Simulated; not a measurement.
Consider TiGa26P27 (cell charge +1, with a compensating background) (cell with a defect).

TiGa26P27 (cell charge +1, with a compensating background) (cell with a defect), 54 atoms, a = 11.68 Å, b = 11.68 Å, c = 11.68 Å, α = 60.00°, β = 60.00°, γ = 60.00°.

The program warned that a starting moment wasn't kept; spin-polarised, but the moments vanished.

All numbers below come from DFT PBE, scalar-relativistic, plane waves, PAW.

**What can the converged valence pseudo-density and electron localisation function tell about the bonding?**

Ga–P (2.38 Å): ρ is about 0.53 e/Å³ halfway; the ELF peaks at about 0.90 in the valence shell of P, 0.9 Å from its nucleus, and is about 0.75 at the midpoint.
Ti–P (2.40 Å): the density is about 0.55 e/Å³ at the midpoint; the ELF peaks at about 0.90 in the valence shell of P, 0.8 Å from its nucleus, and is about 0.70 at the midpoint.

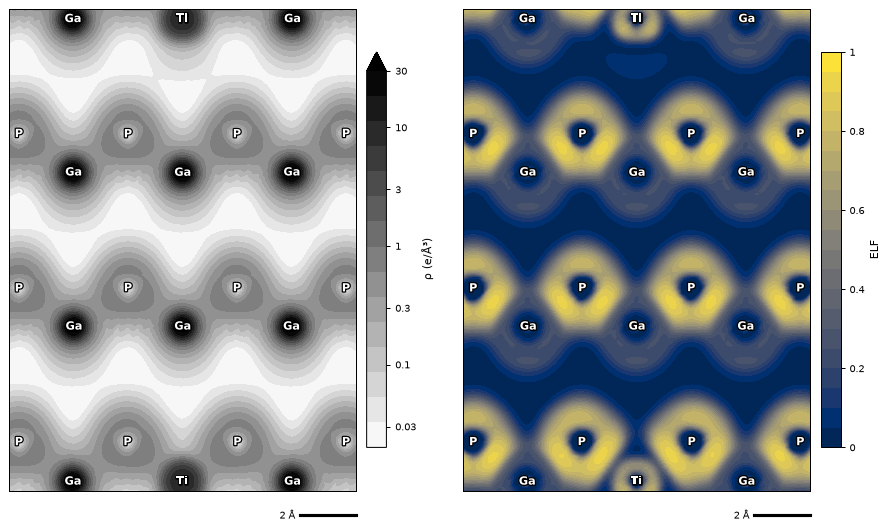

Computed valence pseudo-density and electron localisation function on the (11̄0) plane of the calculation cell, in this order. 

The density is the valence pseudo-density of a PAW calculation; it isn't the true density close to the nuclei.

Run time: the PBE relaxation behind this (54 atoms in its input) needed 2 min on 8 threads of AMD EPYC 9R45 (Zen 5), with a peak memory of 13 GiB. Command: `dft run input.yaml --threads 8 --pin off --max-ram 20480MiB --backend cpu --events-out ev --progress --plain --runs-dir out`. The host was shared, so the time is rough. The program was a development build.
